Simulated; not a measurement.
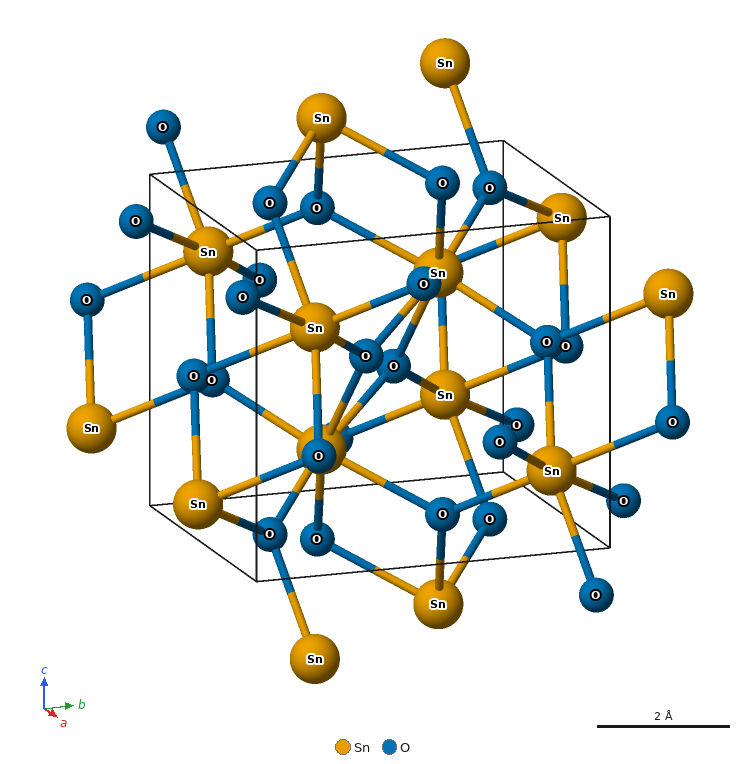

Figure: ball-and-stick view slightly off an axis. One conventional unit cell is framed, with atoms on its boundary repeated. Bonded atoms from the next cells complete the picture.

SnO2, space group Pbcn (No. 60), a = 4.731 Å, b = 5.744 Å, c = 5.238 Å, α = 90.00°, β = 90.00°, γ = 90.00°. The structure comes from a structure listed in the Materials Project. Earlier steps of the study, as a rule a relaxation of our own, may have changed the cell and positions, so they can lie some per cent off the listed ones. It went into a calculation with the program.

This one geometry was computed with an electronic-structure code (DFT, plane waves, PAW) at five levels of theory: PBE, PBE0, PBE with spin-orbit coupling, r2SCAN and HSE06. It was relaxed beforehand with r2SCAN.

Which level gives the highest pressure at this volume, and what does that say about its equilibrium volume?

Answer. Highest: PBE (7.9 GPa) and PBE with spin-orbit coupling (7.9 GPa), which points to the largest equilibrium volume. Lowest, with the smallest volume: PBE0 (-1.6 GPa) and HSE06 (-1.5 GPa). Levels within 0.5 GPa of each other can't be told apart.

How does the band gap change with the level of theory?

Answer. PBE: a gap of 1.41 eV, indirect; PBE with spin-orbit coupling: a gap of 1.41 eV, indirect; r2SCAN: a gap of 2.07 eV, indirect; HSE06: a gap of 3.13 eV, direct; PBE0: a gap of 3.84 eV, direct.

Collect the results in a table.

Answer.
| level | cutoff (eV) | k-mesh of the run's cell | gap (eV) | pressure (GPa) |
| --- | --- | --- | --- | --- |
| PBE | 420 | 6×4×6 | 1.41 | 7.9 |
| PBE0 | 420 | 4×4×4 | 3.84 | -1.6 |
| PBE with spin-orbit coupling | 420 | 6×4×6 | 1.41 | 7.9 |
| r2SCAN | 500 | 6×4×6 | 2.07 | 0.0 |
| HSE06 | 420 | 4×4×4 | 3.13 | -1.5 |

Gaps are taken on the k-mesh, the band path or extra points of each run.

Timing: 5 timed runs behind this (inputs of 12 atoms) took 2.8 to 78 s of wall time each (median 8.1 s), on one NVIDIA H100 GPU, with 2 threads of AMD EPYC 7R13 (Zen 3). For example: PBE band structure, 2.8 s; r2SCAN single point, 3.4 s; HSE06 single point, 74 s; PBE0 single point, 78 s. The times give a sense of scale, and aren't a controlled comparison. The hosts were shared with other jobs. The program was a development build.
